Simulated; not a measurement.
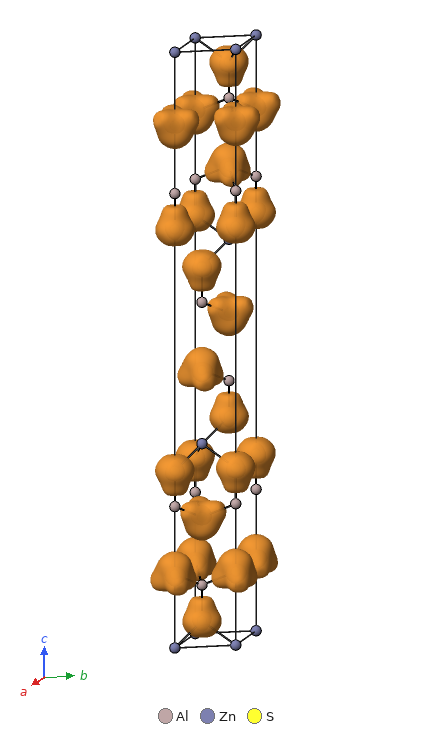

Figure 1: Al2ZnS4. Isosurface of the electron localisation function at 0.75 (orange), seen slightly off an axis. Only the valence region is drawn (cores and ρ < 0.01 e/Å³ removed). Sticks mark near contacts.

Space group R-3m; a structure from a database of computed crystals, not necessarily the ambient phase.

Method: DFT PBE+D3(BJ), scalar-relativistic, plane waves, PAW.

Core electrons are frozen (PAW), and the valence fields are smoothed inside the atomic spheres.

Describe the localisation domains.

Answer. The ELF exceeds this value in twelve regions on S in which the atom's valence shell and bonds are merged, counted in one cell of 21 atoms. Regions shared between cells count once. Along the contacts the grid gives the following. Al–S (2.17 Å): the ELF peaks at about 0.90 in the valence shell of S, 1.0 Å from its nucleus, and is about 0.90 at the midpoint. Zn–S (2.48 Å): the ELF peaks at about 0.90 in the valence shell of S, 0.8 Å from its nucleus, and is about 0.50 at the midpoint.

Does the calculation give a band gap?

Answer. It is gapped, with a Kohn–Sham gap of 1.5 eV on the k-point mesh (the band edges may lie off the mesh, which would make the gap smaller).

Time and hardware: the PBE+D3(BJ) single point behind this (7 atoms in its input) needed 33 s on 2 threads of Arm Neoverse V1, with a peak memory of 0.77 GiB. The command was `dft run input.yaml --threads 2 --pin off --max-ram 5120MiB --backend cpu --events-out ev --progress --plain --runs-dir out`. The host was shared, so the time is rough. The program was a development build.
